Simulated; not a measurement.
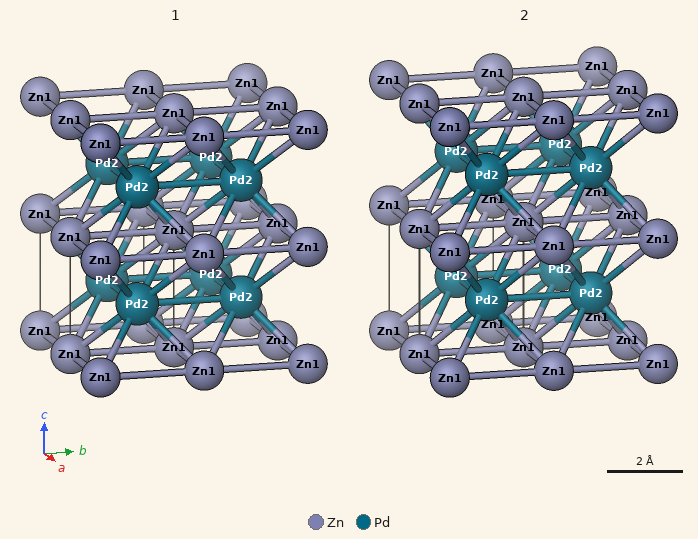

Two geometries of a crystal of ZnPd (a generated structure, set up in P4/mmm) (coarse preliminary run), drawn at one scale. One is the start of a relaxation, the other its converged end. The picture is a ball-and-stick view of the cell of the calculation, repeated 2 × 2 × 2 with one cell outlined, seen slightly off an axis.

These are results of an electronic-structure code, DFT PBE, scalar-relativistic, plane waves, PAW, not measurements. Settings: plane-wave cutoff 420 eV; k-point mesh 8 × 8 × 6; occupations gaussian; smearing width 0.1 eV; no spin polarisation; cell and atoms relaxed; force threshold 0.05 eV/Å; at most 60 steps.

Which of the two is the end point?

Answer. Structure 2 is the relaxed one. Case: Mn → Zn on all its sites, cell and atoms relaxed. No atom moves by more than 0.005 Å relative to the cell. Cell: a = b 2.885 → 2.896 Å (+0.4 %), c 3.211 → 3.438 Å (+7.1 %). Volume +8.0 %. Some distances before and after: Zn1–Pd2 2.596 → 2.674 Å, Zn1–Zn1 2.885 → 2.896 Å, Pd2–Pd2 2.885 → 2.896 Å. The space group stays P4/mmm (No. 123). The energy falls by 45.9 meV per atom in 4 accepted moves (5 points after the start). All forces vanish by symmetry, so only the cell relaxes. Pressure: 13.04 GPa at the start and 0.06 GPa at the end. The SCF was repeated once at an unchanged geometry on a basis and grid sized afresh for the cell, which shifted the energy by 0.8 meV per atom at most.

The PBE cell relaxation behind this (2 atoms in its input) took 12 s of wall time on one thread of Arm Neoverse V1, with a peak memory of 0.32 GiB. Launch command: `dft run input.yaml --threads 1 --pin off --max-ram 2560MiB --backend cpu --events-out ev --progress --plain --runs-dir out`. The host was shared, so the time is rough. The program was a development build.
